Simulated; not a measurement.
# Geometry relaxation, with input and output: CuO (part 2 of 2)

The same run, continued: CuO (C2/c, 4 atoms in the cell); DFT PBEsol, scalar-relativistic, plane waves, PAW, no spin polarisation; cutoff 420 eV, 16×16×8 k-mesh, Gaussian smearing of 0.1 eV. The structure derives from an entry of the Crystallography Open Database.

Output, continued:
```
--- Per-component energies (eV) ---
  E_band       = -904.105417
  E_kinetic    = 942.095284
  E_local      = -10011.912907  (includes V_loc(G=0)·N_el)
  E_nonlocal   = 879.602513
  E_hartree    = 4330.189621
  E_xc         = -320.955018
  E_vxc        = -414.114925  (∫ρ·V_xc dr)
  E_paw        = -3552.106331  (= ΣΔE_a)
  E_vpaw       = -960.160273  (= ΣTr[D̂ρ^β])
  E_aug_tail   = 0.005432  (compensation charges beyond the density's cutoff)
  E_ewald      = -6563.949970
  E_core_change = 0.482980  (= ΣΔE_core)
  E_smearing   = -0.012043  (= −TS)
  E_closure    = -0.000000  (closes the sum)
  Σ components = -14296.560438   (vs F -14296.560438, Δ=0.00e0)
--- Forces (eV/Å), atoms counted from 1 ---
  atom   1  Cu     0.00000000     0.00000000    -0.00000000
  atom   2  Cu     0.00000000     0.00000000     0.00000000
  atom   3  O     -0.00000000    -0.00025096     0.00000000
  atom   4  O      0.00000000     0.00025096    -0.00000000
  max |Σ_I F_I| component: 7.57e-29 eV/Å
--- Stress (GPa, compression-positive) ---
       -0.016702      -0.000000       0.001838
       -0.000000       0.038392      -0.000000
        0.001838      -0.000000       0.011618
  P = ⅓ Tr σ = 0.0111 GPa (0.111 kbar)
--- Band table (eV; the first three rows and the last of 554) ---
  k-point 0: bands = ["-101.0953", "-101.0949", "-58.7443", "-58.7443", "-58.7048", "-58.6978", "-58.4067", "-58.4067", "-8.7030", "-7.2583", "2.8202", "5.6742", "5.6829", "7.4492", "7.7519", "7.7529", "7.9390", "8.2783", "8.7375", "8.9259", "8.9293", "8.9547", "9.0516", "9.4331", "12.1278", "12.1378", "12.8563", "17.3933", "18.8098", "24.6495"]
  k-point 1: bands = ["-101.0953", "-101.0949", "-58.7443", "-58.7443", "-58.7045", "-58.6981", "-58.4067", "-58.4067", "-8.6578", "-7.3271", "2.9843", "5.6804", "5.6885", "7.4415", "7.6665", "7.6671", "7.9168", "7.9391", "8.8415", "8.9584", "9.0478", "9.0625", "9.0664", "9.3917", "12.0546", "12.0643", "13.0773", "16.9560", "19.3877", "24.6951"]
  k-point 2: bands = ["-101.0952", "-101.0950", "-58.7443", "-58.7443", "-58.7038", "-58.6988", "-58.4067", "-58.4067", "-8.5262", "-7.5149", "3.4544", "5.6959", "5.7024", "6.9712", "7.5026", "7.5026", "7.6553", "7.9330", "8.9220", "8.9688", "9.0373", "9.2838", "9.3666", "9.3708", "11.8612", "11.8695", "13.6089", "16.2614", "20.4812", "24.8361"]
  k-point 553: bands = ["-101.0937", "-101.0937", "-58.7580", "-58.7580", "-58.6987", "-58.6987", "-58.4174", "-58.4174", "-7.2047", "-7.2047", "5.2382", "5.2382", "5.3321", "5.3321", "5.6732", "5.6732", "8.3697", "8.3697", "8.9931", "8.9931", "9.4182", "9.4182", "9.9765", "9.9765", "10.9247", "10.9247", "15.2067", "15.2067", "22.1809", "22.1809"]
--- Relaxed structure (17 steps of the walk, 16 accepted, 5 SCFs on fresh bases) ---
  F+E_penalty+E_count = -14296.56043848 eV   max|allowed force component| = 2.510e-4 eV/Å   (the final SCF, on the basis selected at the relaxed cell)
  cell:  # Å, volume = 42.6499 Å³
    - [2.0443481110647137, -2.0423155926389867, 0.15961333009374656]
    - [2.0443481110647137, 2.0423155926389867, 0.15961333009374656]
    - [-0.39731348594678134, 4.13667571858733e-18, 5.076499325924784]
  atoms:
    - { symbol: Cu, position: [-1.6696713456276768e-17, 0.5, 0.0] }
    - { symbol: Cu, position: [0.5, -4.85722573273506e-17, 0.5000000000000001] }
    - { symbol: O, position: [0.500040147756126, 0.49995985224387385, 0.25] }
    - { symbol: O, position: [0.4999598522438739, 0.500040147756126, 0.7500000000000001] }
```

Trajectory as extended XYZ (Å, eV, eV/Å), 22 frames, from step=1 to step=22:
```
4
Lattice="2.3418 -1.7113 0.0000 2.3418 1.7113 0.0000 -0.8500 0.0000 5.0579" Properties=species:S:1:pos:R:3:forces:R:3 step=1 energy=-14296.41005 pressure_GPa=-2.71
Cu    1.1709    0.8557    0.0000    0.0000   0.0000   0.0000
Cu    0.7459   -0.8557    2.5289    0.0000   0.0000   0.0000
O     2.1293   -0.2793    1.2645    0.0000   0.3659   0.0000
O     1.7043    0.2793    3.7934    0.0000  -0.3659   0.0000
4
Lattice="2.3257 -1.7381 0.0018 2.3257 1.7381 0.0018 -0.8402 0.0000 5.0310" Properties=species:S:1:pos:R:3:forces:R:3 step=2 energy=-14296.43359 pressure_GPa=-1.92
Cu    1.1629    0.8690    0.0009    0.0000   0.0000   0.0000
Cu    0.7427   -0.8690    2.5164    0.0000   0.0000   0.0000
O     2.1157   -0.2620    1.2596    0.0000   0.3008   0.0000
O     1.6955    0.2620    3.7751    0.0000  -0.3008   0.0000
4
Lattice="2.2616 -1.8218 0.0191 2.2616 1.8218 0.0191 -0.7797 0.0000 5.0069" Properties=species:S:1:pos:R:3:forces:R:3 step=3 energy=-14296.48111 pressure_GPa=-0.07
Cu    1.1308    0.9109    0.0095    0.0000   0.0000   0.0000
Cu    0.7409   -0.9109    2.5130    0.0000   0.0000   0.0000
O     2.0667   -0.1738    1.2708    0.0000  -0.0211   0.0000
O     1.6768    0.1738    3.7742    0.0000   0.0211   0.0000
4
Lattice="2.1884 -1.8527 0.0911 2.1884 1.8527 0.0911 -0.5976 0.0000 5.0661" Properties=species:S:1:pos:R:3:forces:R:3 step=4 energy=-14296.49768 pressure_GPa=1.96
Cu    1.0942    0.9263    0.0455    0.0000   0.0000   0.0000
Cu    0.7954   -0.9263    2.5786    0.0000   0.0000   0.0000
O     2.0390   -0.0951    1.3576    0.0000   0.0052   0.0000
O     1.7401    0.0951    3.8906    0.0000  -0.0052   0.0000
4
Lattice="2.1778 -1.9114 0.1217 2.1778 1.9114 0.1217 -0.5276 0.0000 5.0996" Properties=species:S:1:pos:R:3:forces:R:3 step=5 energy=-14296.48051 pressure_GPa=-3.55 accepted=F
Cu    1.0889    0.9557    0.0609    0.0000   0.0000   0.0000
Cu    0.8251   -0.9557    2.6106    0.0000   0.0000   0.0000
O     2.0459   -0.0451    1.3966    0.0000  -0.0386   0.0000
O     1.7822    0.0451    3.9464    0.0000   0.0386   0.0000
4
Lattice="2.1966 -1.8614 0.1030 2.1966 1.8614 0.1030 -0.5748 0.0000 5.0784" Properties=species:S:1:pos:R:3:forces:R:3 step=6 energy=-14296.49883 pressure_GPa=0.06
Cu    1.0983    0.9307    0.0515    0.0000   0.0000   0.0000
Cu    0.8109   -0.9307    2.5907    0.0000   0.0000   0.0000
O     2.0529   -0.0797    1.3726    0.0000   0.0011   0.0000
O     1.7655    0.0797    3.9118    0.0000  -0.0011   0.0000
4
Lattice="2.2000 -1.8604 0.1094 2.2000 1.8604 0.1094 -0.5623 0.0000 5.0768" Properties=species:S:1:pos:R:3:forces:R:3 step=7 energy=-14296.49879 pressure_GPa=-0.02
Cu    1.1000    0.9302    0.0547    0.0000   0.0000   0.0000
Cu    0.8189   -0.9302    2.5931    0.0000   0.0000   0.0000
O     2.0594   -0.0735    1.3786    0.0000   0.0009   0.0000
O     1.7783    0.0735    3.9170    0.0000  -0.0009   0.0000
4
Lattice="2.2009 -1.8599 0.1101 2.2009 1.8599 0.1101 -0.5610 0.0000 5.0759" Properties=species:S:1:pos:R:3:forces:R:3 step=8 energy=-14296.49880 pressure_GPa=0.00
Cu    1.1005    0.9299    0.0551    0.0000   0.0000   0.0000
Cu    0.8199   -0.9299    2.5930    0.0000   0.0000   0.0000
O     2.0607   -0.0728    1.3791    0.0000   0.0000   0.0000
O     1.7801    0.0728    3.9171    0.0000   0.0000   0.0000
4
Lattice="2.2009 -1.8599 0.1101 2.2009 1.8599 0.1101 -0.5610 0.0000 5.0759" Properties=species:S:1:pos:R:3:forces:R:3 step=9 energy=-14296.52837 pressure_GPa=0.99
Cu    1.1005    0.9299    0.0551    0.0000   0.0000   0.0000
Cu    0.8199   -0.9299    2.5930    0.0000   0.0000   0.0000
O     2.0607   -0.0728    1.3791    0.0000  -0.0018   0.0000
O     1.7801    0.0728    3.9171    0.0000   0.0018   0.0000
4
Lattice="2.1531 -1.9123 0.1430 2.1531 1.9123 0.1430 -0.4726 0.0000 5.0905" Properties=species:S:1:pos:R:3:forces:R:3 step=10 energy=-14296.54130 pressure_GPa=0.52
Cu    1.0766    0.9561    0.0715    0.0000   0.0000   0.0000
Cu    0.8403   -0.9561    2.6167    0.0000   0.0000   0.0000
O     2.0350   -0.0289    1.4156    0.0000  -0.0092   0.0000
O     1.7987    0.0289    3.9609    0.0000   0.0092   0.0000
4
Lattice="2.1084 -1.9710 0.1572 2.1084 1.9710 0.1572 -0.4257 0.0000 5.0773" Properties=species:S:1:pos:R:3:forces:R:3 step=11 energy=-14296.54400 pressure_GPa=0.09
Cu    1.0542    0.9855    0.0786    0.0000   0.0000   0.0000
Cu    0.8414   -0.9855    2.6173    0.0000   0.0000   0.0000
O     2.0020   -0.0065    1.4266    0.0000  -0.0202   0.0000
O     1.7892    0.0065    3.9652    0.0000   0.0202   0.0000
4
Lattice="2.1136 -1.9651 0.1527 2.1136 1.9651 0.1527 -0.4375 0.0000 5.0802" Properties=species:S:1:pos:R:3:forces:R:3 step=12 energy=-14296.54425 pressure_GPa=0.01
Cu    1.0568    0.9825    0.0763    0.0000   0.0000   0.0000
Cu    0.8381   -0.9825    2.6164    0.0000   0.0000   0.0000
O     2.0042   -0.0153    1.4227    0.0000  -0.0012   0.0000
O     1.7855    0.0153    3.9628    0.0000   0.0012   0.0000
4
Lattice="2.1136 -1.9651 0.1527 2.1136 1.9651 0.1527 -0.4375 0.0000 5.0802" Properties=species:S:1:pos:R:3:forces:R:3 step=13 energy=-14296.55489 pressure_GPa=0.26
Cu    1.0568    0.9825    0.0763    0.0000   0.0000   0.0000
Cu    0.8381   -0.9825    2.6164    0.0000   0.0000   0.0000
O     2.0042   -0.0153    1.4227    0.0000  -0.0027   0.0000
O     1.7855    0.0153    3.9628    0.0000   0.0027   0.0000
4
Lattice="2.0843 -1.9989 0.1588 2.0843 1.9989 0.1588 -0.4136 0.0000 5.0788" Properties=species:S:1:pos:R:3:forces:R:3 step=14 energy=-14296.55749 pressure_GPa=0.08
Cu    1.0421    0.9994    0.0794    0.0000   0.0000   0.0000
Cu    0.8354   -0.9994    2.6188    0.0000   0.0000   0.0000
O     1.9809   -0.0060    1.4285    0.0000   0.0009   0.0000
O     1.7741    0.0060    3.9679    0.0000  -0.0009   0.0000
4
Lattice="2.0692 -2.0166 0.1594 2.0692 2.0166 0.1594 -0.4068 0.0000 5.0760" Properties=species:S:1:pos:R:3:forces:R:3 step=15 energy=-14296.55769 pressure_GPa=0.01
Cu    1.0346    1.0083    0.0797    0.0000   0.0000   0.0000
Cu    0.8312   -1.0083    2.6177    0.0000   0.0000   0.0000
O     1.9675   -0.0035    1.4284    0.0000   0.0007   0.0000
O     1.7641    0.0035    3.9664    0.0000  -0.0007   0.0000
4
Lattice="2.0694 -2.0160 0.1591 2.0694 2.0160 0.1591 -0.4076 0.0000 5.0771" Properties=species:S:1:pos:R:3:forces:R:3 step=16 energy=-14296.55769 pressure_GPa=-0.01
Cu    1.0347    1.0080    0.0795    0.0000   0.0000   0.0000
Cu    0.8309   -1.0080    2.6181    0.0000   0.0000   0.0000
O     1.9675   -0.0037    1.4284    0.0000  -0.0002   0.0000
O     1.7637    0.0037    3.9669    0.0000   0.0002   0.0000
4
Lattice="2.0694 -2.0160 0.1591 2.0694 2.0160 0.1591 -0.4076 0.0000 5.0771" Properties=species:S:1:pos:R:3:forces:R:3 step=17 energy=-14296.55966 pressure_GPa=0.04
Cu    1.0347    1.0080    0.0795    0.0000   0.0000   0.0000
Cu    0.8309   -1.0080    2.6181    0.0000   0.0000   0.0000
O     1.9675   -0.0037    1.4284    0.0000  -0.0005   0.0000
O     1.7637    0.0037    3.9669    0.0000   0.0005   0.0000
4
Lattice="2.0547 -2.0315 0.1602 2.0547 2.0315 0.1602 -0.3998 0.0000 5.0770" Properties=species:S:1:pos:R:3:forces:R:3 step=18 energy=-14296.56005 pressure_GPa=0.01
Cu    1.0274    1.0158    0.0801    0.0000   0.0000   0.0000
Cu    0.8275   -1.0158    2.6186    0.0000   0.0000   0.0000
O     1.9548   -0.0009    1.4294    0.0000   0.0005   0.0000
O     1.7549    0.0009    3.9679    0.0000  -0.0005   0.0000
4
Lattice="2.0512 -2.0354 0.1600 2.0512 2.0354 0.1600 -0.3989 0.0000 5.0767" Properties=species:S:1:pos:R:3:forces:R:3 step=19 energy=-14296.56004 pressure_GPa=-0.01
Cu    1.0256    1.0177    0.0800    0.0000   0.0000   0.0000
Cu    0.8261   -1.0177    2.6183    0.0000   0.0000   0.0000
O     1.9515   -0.0007    1.4292    0.0000   0.0002   0.0000
O     1.7520    0.0007    3.9675    0.0000  -0.0002   0.0000
4
Lattice="2.0512 -2.0354 0.1600 2.0512 2.0354 0.1600 -0.3989 0.0000 5.0767" Properties=species:S:1:pos:R:3:forces:R:3 step=20 energy=-14296.56033 pressure_GPa=0.00
Cu    1.0256    1.0177    0.0800    0.0000   0.0000   0.0000
Cu    0.8261   -1.0177    2.6183    0.0000   0.0000   0.0000
O     1.9515   -0.0007    1.4292    0.0000   0.0001   0.0000
O     1.7520    0.0007    3.9675    0.0000  -0.0001   0.0000
4
Lattice="2.0443 -2.0423 0.1596 2.0443 2.0423 0.1596 -0.3973 0.0000 5.0765" Properties=species:S:1:pos:R:3:forces:R:3 step=21 energy=-14296.56040 pressure_GPa=0.01
Cu    1.0222    1.0212    0.0798    0.0000   0.0000   0.0000
Cu    0.8235   -1.0212    2.6181    0.0000   0.0000   0.0000
O     1.9450   -0.0002    1.4287    0.0000  -0.0002   0.0000
O     1.7464    0.0002    3.9670    0.0000   0.0002   0.0000
4
Lattice="2.0443 -2.0423 0.1596 2.0443 2.0423 0.1596 -0.3973 0.0000 5.0765" Properties=species:S:1:pos:R:3:forces:R:3 step=22 energy=-14296.56044 pressure_GPa=0.01
Cu    1.0222    1.0212    0.0798    0.0000   0.0000   0.0000
Cu    0.8235   -1.0212    2.6181    0.0000   0.0000   0.0000
O     1.9450   -0.0002    1.4287    0.0000  -0.0003   0.0000
O     1.7464    0.0002    3.9670    0.0000   0.0003   0.0000
```

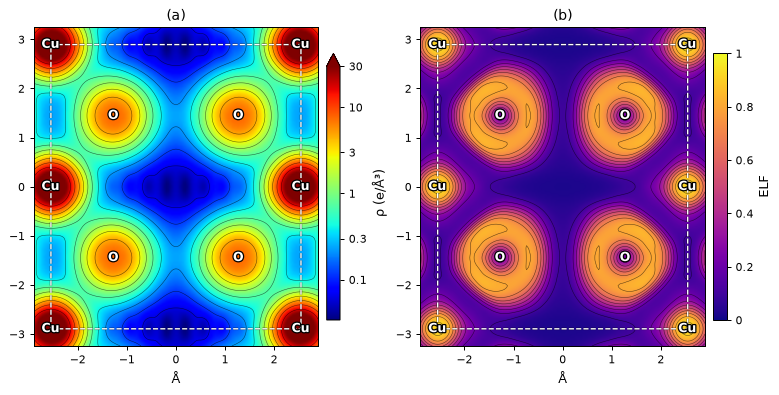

Figure 1. (a) valence pseudo-density; (b) electron localisation function on the (11̄0) plane of the conventional cell. Cu–O (1.93 Å): ρ is about 0.69 e/Å³ halfway; the ELF is about 0.20 at the midpoint (a polar contact without a shared pair, in a metal). Away from the nuclei the density in this plane falls to 0.03 e/Å³ at its lowest. The strong features right at Cu lie inside the PAW spheres (semicore, d or f shells) and say nothing about bonding. The plotted fields are those of the smooth pseudo-waves, so they aren't physical inside the PAW spheres.

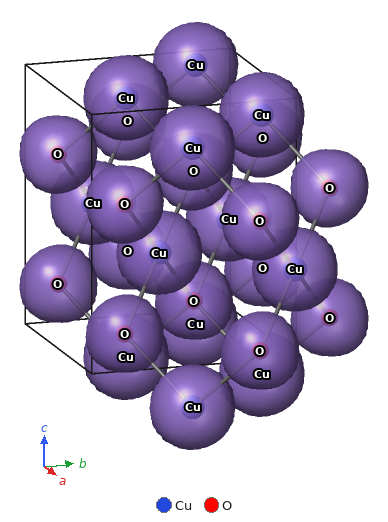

Figure 2. Isosurface of the valence electron density at 1 e/Å³ (purple), seen slightly off an axis. Sticks mark near contacts. The outline is the cell set on symmetry axes. At this value the density breaks into separate islands; it holds about 80 % of the electrons treated as valence (semicore included). It is pinched off along the Cu–O (1.93 Å) contacts. On the grid the lowest density along these lines, outside the cores, is 0.69 e/Å³ (Cu–O, 1.93 Å).

This output came from the following input.

Input:
```yaml
crystal:
  lattice:
    - [2.34185, -1.7113, 0.0]
    - [2.34185, 1.7113, 0.0]
    - [-0.8500274268, 0.0, 5.0578693947]
  atoms:
    - { symbol: Cu, position: [0.0, 0.5, 0.0] }
    - { symbol: Cu, position: [0.5, 0.0, 0.5] }
    - { symbol: O, position: [0.5816, 0.4184, 0.25] }
    - { symbol: O, position: [0.4184, 0.5816, 0.75] }
basis:
  ecutwfc: 420
kpoints:
  mp_grid: { grid: [16, 16, 8] }
hamiltonian:
  xc: pbesol
scf:
  occupations: { method: gaussian, width: 0.1 }
output:
  forces: true
  stress: true
  eigenvalues: true
  write_density: true
  write_potential: true
  elf: true
  volumetric_format: npy
relax:
  adjacent_minimum: "off"
  f_tol: 0.005
  max_steps: 80
  cell: { stress_tol: 0.05 }
```

Launched with:
```bash
dft run input.yaml --threads 1 --pin off --max-ram 2560MiB --backend cpu --events-out ev --progress --plain --runs-dir out
```

Results in brief:

| quantity | value |
| --- | --- |
| outcome | converged |
| space group (tolerance 0.01 Å) | C2/c (15) → Cccm (66) |
| electrons treated | 50 |
| free energy | −14296.5604 eV |
| Fermi energy | 11.447 eV |
| gap on the k-point mesh | none (metallic) |
| pressure | 0.01 GPa |
| final volume | 42.65 Å³ |
| largest force (length of the vector) at the end | under 0.001 eV/Å |
| final cell | a = 2.894 Å, b = 2.894 Å, c = 5.092 Å, α = 90.01°, β = 90.01°, γ = 89.77° |
| hardware | 1 thread of Intel Xeon @ 2.50GHz (Skylake/Cascade Lake), 189 GiB of memory available, shared host |
| wall time | 32 min |
| peak memory | 0.8 GiB |

The run has no spin polarisation, so a magnetic state may lie lower.
